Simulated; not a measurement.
**Mending a single-point calculation on N**

System: N (Fm-3m, 1 atom in the cell).
Method of run 1: DFT, PBE, dispersion d3bj, plane waves, norm-conserving potentials, spin-orbit coupling.

The structure derives from a Materials Project entry. Text and figures count atoms from 1; the logs count them from 0 in places.

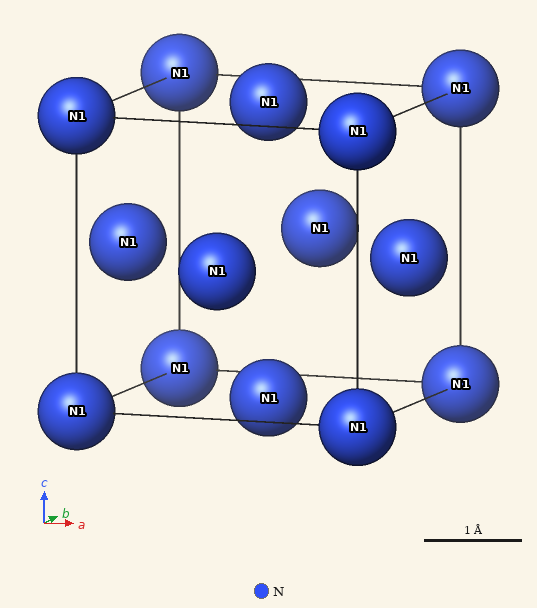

**Figure 1.** The input geometry (ball-and-stick view of the cell 4 times as large as that of the calculation, set on its symmetry axes, seen slightly off an axis; atoms are numbered from 1 in the order of the input).

## The input, run 1
```yaml
crystal:
  lattice:
    - [0.0, 1.55380861, 1.55380861]
    - [1.55380861, 0.0, 1.55380861]
    - [1.55380861, 1.55380861, 0.0]
  atoms:
    - { symbol: "N", position: [0.0, 0.0, 0.0] }
basis:
  ecutwfc: 420
kpoints:
  mp_grid: { grid: [26, 26, 26] }
hamiltonian:
  xc: pbe
  dispersion: d3bj
  pseudopotentials: { kind: nc }
scf:
  occupations: { method: gaussian, width: 0.15 }
  max_iter: 80
output:
  forces: true
  eigenvalues: true
  stress: true
magnetization:
  spin_polarized: true
  spin_orbit: true
```

Launched with:
```bash
dft run input.yaml --threads 1 --pin off --max-ram 1228MiB --backend cpu --events-out ev --progress --plain --runs-dir out
```

Hardware: 1 CPU thread, shared host.

## Output (run 1)
```
Error: 2 input errors — fix all and re-run
  1. inconsistent input (magnetization.spin_orbit, magnetization.noncollinear): true requires noncollinear: true — spin–orbit coupling acts on 2-spinor wavefunctions; set both flags
  2. inconsistent input (magnetization.spin_orbit, hamiltonian.pseudopotentials.kind): true requires a fully-relativistic hamiltonian.pseudopotentials.kind (nc_fr or paw_fr), or kind: all_electron without datasets and paw, which then solves Dirac's equation on LAPW. paw_fr resolves this project's PAW files (source: dft) by j as it reads them
```

### Diagnose this run and give a change of the input that cures it.

The input was spoiled on purpose: spin-orbit coupling on scalar files (`magnetization` and `hamiltonian.pseudopotentials`). The program refused the input: “2 input errors — fix all and re-run 1. inconsistent input (magnetization.spin_orbit, magnetization.noncollinear): true requires noncollinear: true — spin–orbit coupling acts on 2-spinor wavefunctions; set both flags 2 …”

A run of the same system that converges differs from this input as follows (lines with − go, lines with + come):
```diff
-  pseudopotentials: { kind: nc }
-  max_iter: 80
-magnetization:
-  spin_polarized: true
-  spin_orbit: true
```

## Output, shortened to warnings, some set-up lines, iterations and results (run 2)
```
Basis set: ecut = 420 eV, 137 PW (Γ), exchange–correlation on 30×30×30 points (8 copies of the dense FFT grid, shifted against one another)
Symmetry: 48 space group operations
k-points: 511 of 17576
Initial density: superposition of atomic densities (neutral atoms: chi_scale 0, normalization atom), corrected by the library's trained network
[...]
SCF iter   1: F=—  HF=-379.637562 eV  |F-HF|=—  |Δ(HF+E_count)|=         —  Δρ=1.30e-3  dr2=1.11e-5  ethr=1.77e-3  ⟨swp⟩=5.0  Hψ=25210  notcnv=0
SCF iter   2: F=—  HF=-379.637476 eV  |F-HF|=—  |Δ(HF+E_count)|=   8.61e-5  Δρ=1.63e-3  dr2=1.11e-4  ethr=2.22e-7  ⟨swp⟩=2.0  Hψ=8947  notcnv=0
SCF iter   3: F=—  HF=-379.637471 eV  |F-HF|=—  |Δ(HF+E_count)|=   4.47e-6  Δρ=8.05e-4  dr2=2.47e-5  ethr=2.22e-7  ⟨swp⟩=2.0  Hψ=4627  notcnv=0
SCF iter   4: F=—  HF=-379.637488 eV  |F-HF|=—  |Δ(HF+E_count)|=   1.74e-5  Δρ=4.03e-4  dr2=7.21e-6  ethr=2.22e-7  ⟨swp⟩=2.0  Hψ=4633  notcnv=0
SCF iter   5: F=—  HF=-379.637486 eV  |F-HF|=—  |Δ(HF+E_count)|=   2.25e-6  Δρ=2.20e-4  dr2=2.21e-6  ethr=1.44e-7  ⟨swp⟩=1.0  Hψ=3355  notcnv=0
SCF iter   6: F=—  HF=-379.637485 eV  |F-HF|=—  |Δ(HF+E_count)|=   7.72e-7  Δρ=9.57e-5  dr2=4.26e-7  ethr=4.42e-8  ⟨swp⟩=1.1  Hψ=3402  notcnv=0
SCF iter   7: F=-379.637485 eV  HF=-379.637485 eV  |F-HF|=4.33e-8  |Δ(HF+E_count)|=   1.49e-7  Δρ=3.81e-5  dr2=6.78e-8  ethr=2.00e-9  ⟨swp⟩=3.7  Hψ=13145  notcnv=0
SCF 1 converged in 7 iterations: F = -379.637485 eV  dr2 = 6.78e-8
SCF converged after 7 iterations
Free energy (F): -379.637485 eV
Harris-Foulkes:  -379.637485 eV  (|F-HF|=4.33e-8)
Internal energy: -379.628986 eV  (E = F + TS)
E sigma→0 (E₀):  -379.633235 eV
Entropy (-TS):   -0.008500 eV (-8.500 meV/atom)
Fermi energy:    8.360319 eV
--- Per-component energies (eV) ---
  E_band       = 3.679443
  E_kinetic    = 118.823311
  E_local      = -122.828717  (includes V_loc(G=0)·N_el)
  E_nonlocal   = 47.994186
  E_hartree    = 24.541173
  E_xc         = -57.553871
  E_vxc        = -73.015743  (∫ρ·V_xc dr)
  E_paw        = -124.860280  (= ΣΔE_a)
  E_vpaw       = -16.373488  (= ΣTr[D̂ρ^β])
  E_aug_tail   = 0.000062  (compensation charges beyond the density's cutoff)
  E_ewald      = -265.558721
  E_disp       = -0.186129  (pairwise vdW)
  E_smearing   = -0.008500  (= −TS)
  E_closure    = -0.000000  (closes the sum)
  Σ components = -379.637485   (vs F -379.637485, Δ=0.00e0)
--- Forces (eV/Å), atoms counted from 1 ---
  atom   1  N      0.00000000    -0.00000000     0.00000000
  max |Σ_I F_I| component: 7.70e-33 eV/Å
--- Stress (GPa, compression-positive) ---
       -0.159243      -0.000000       0.000000
       -0.000000      -0.159243       0.000000
        0.000000       0.000000      -0.159243
  P = ⅓ Tr σ = -0.1592 GPa (-1.592 kbar)
```

## The two runs side by side

| quantity | run 1 | run 2 |
| --- | --- | --- |
| outcome | refused | converged |
| free energy per atom (eV) | – | −379.6375 |
| gap on the mesh (eV) | – | 0.00 |
| pressure (GPa) | – | −0.16 |
| volume per atom (Å³) | – | 7.50 |
| largest force (eV/Å) | – | 0.000 |
| SCF iterations | – | 7 |
| irreducible k-points | – | 511 |
| plane waves at Γ | – | 137 |

Notes on run 2: The cell holds an odd number of electrons but the run has no spin polarisation.
